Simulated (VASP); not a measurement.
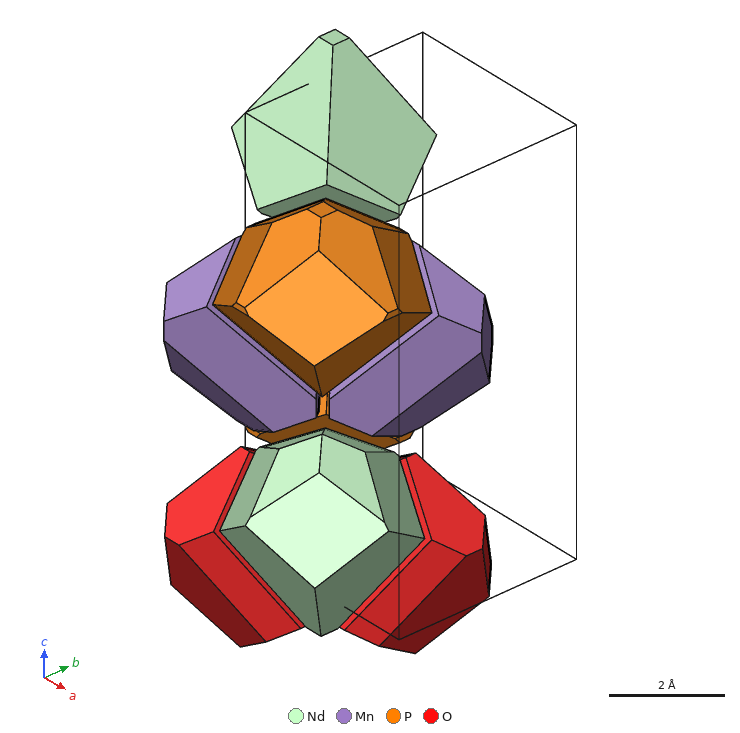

Computed Voronoi cells of the atoms in the unit cell of NdMnPO (space group P4/nmm (No. 129), a = 4.105 Å, b = 4.105 Å, c = 8.909 Å, α = 90.00°, β = 90.00°, γ = 90.00°), coloured by the element inside, shrunk a little to part them. Source: a cell listed in the Materials Project, as set up for an electronic-structure calculation.

| site | Wyckoff | x | y | z |
| --- | --- | --- | --- | --- |
| Nd | 2c | 0.5000 | 0.0000 | 0.1298 |
| Mn | 2b | 0.0000 | 0.0000 | 0.5000 |
| P | 2c | 0.5000 | 0.0000 | 0.6732 |
| O | 2a | 0.0000 | 0.0000 | 0.0000 |

What share of the volume falls to each element, and how large are the cells?

Answer. P: 20.7 Å³ per atom, 28 % of the volume; Mn: 19.1 Å³ per atom, 25 % of the volume; Nd: 18.7 Å³ per atom, 25 % of the volume; O: 16.5 Å³ per atom, 22 % of the volume. The partition uses no radii, so it reflects positions alone and not ionic sizes.

Cost: the PBE single point behind this (8 atoms in its input) took 10 min of wall time on one MPI rank of Intel Xeon Platinum 8488C (Sapphire Rapids). Command: `mpirun -np 1 vasp_std > vasp.out`. The host was shared with other jobs, which can slow a run.
